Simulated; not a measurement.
System: Cu.

```
Cu
1.0
     0.00000    0.00000    2.73863
    -2.89538    2.89538    0.00000
    -2.89538   -2.89538    0.00000
Cu
4
Direct
  0.00000 0.25000 0.74267
  0.50000 0.75000 0.74267
  0.00000 0.75000 0.25733
  0.50000 0.25000 0.25733
```

Space group Cmme; a cell that goes back to a database of computed crystals (as listed there, or changed since), not necessarily the ambient phase; not relaxed (largest force 0.5 eV/Å); computed without spin polarisation.

All numbers below come from DFT r2SCAN, scalar-relativistic, plane waves, PAW.

### What will maps of the valence pseudo-density and electron localisation function show?

Cu–Cu (2.46 Å): ρ is about 0.33 e/Å³ halfway; the ELF is about 0.20 at the midpoint; no shared electron pair shows on this line.

### Does the calculation make it a metal, or give it a gap?

It is metallic or semimetallic at this level of theory: no gap opens.

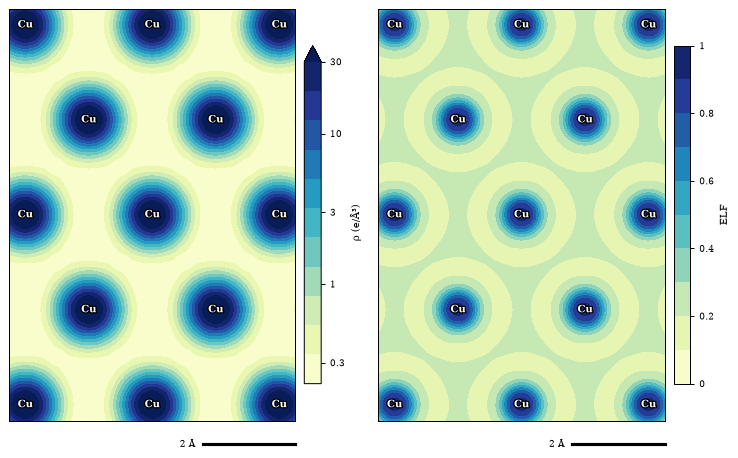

Computed valence pseudo-density and electron localisation function on the (001) plane of the conventional cell, in this order. 

Run time: the r2SCAN single point behind this (2 atoms in its input) took 1.8 min on 2 threads of Intel Xeon at 2.5 GHz (Skylake/Cascade Lake), with a peak memory of 1 GiB. The host was shared with other jobs. The program was a development build.
